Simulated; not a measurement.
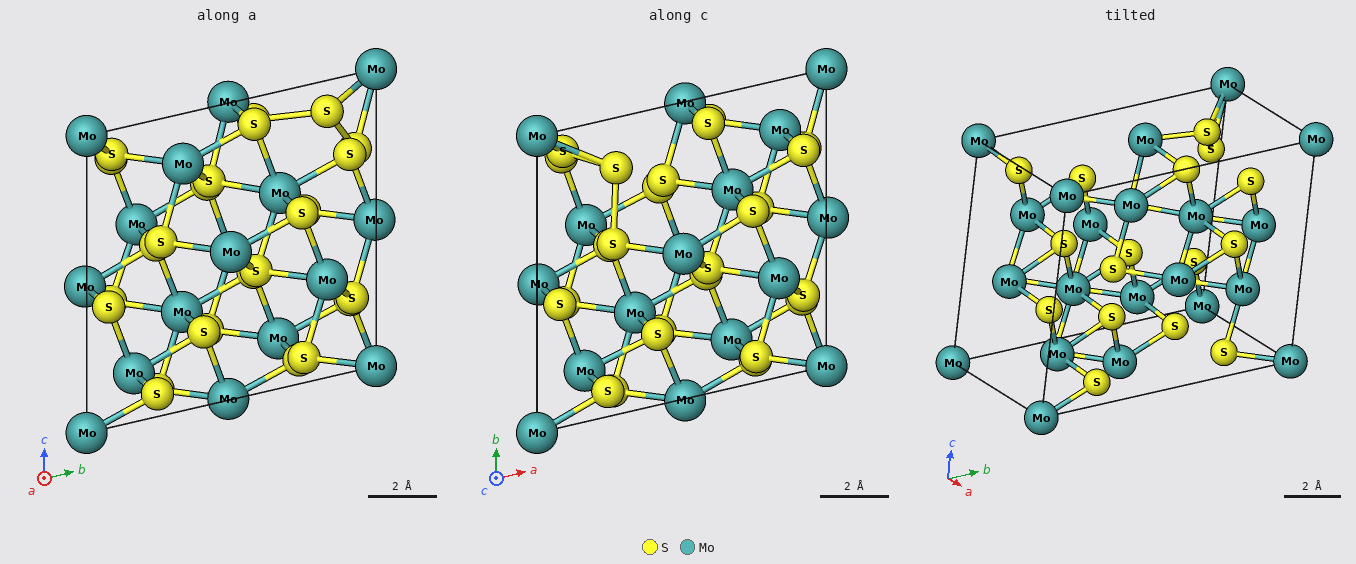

Crystal structure, ball-and-stick style, seen along the a axis, along the c axis and slightly off an axis. Lines trace the edges of the simulation cell.

In words:

- The formula is Mo11S25.
- Counting shared atoms by their share gives 11 Mo, 25 S, or 36 atoms.
- The contacts within bonding distance build Mo11S25 layers parallel to (111).

The starting point was a structure listed in the Materials Project, repeated into a supercell with a point defect put in. The atoms were relaxed in a fixed cell with the program, DFT PBE+D3(BJ), scalar-relativistic, plane waves, PAW.

The PBE+D3(BJ) relaxation behind this needed 8.2 min of wall time on 4 threads of Intel Xeon at 2.5 GHz (Skylake/Cascade Lake). Shared host; development build.
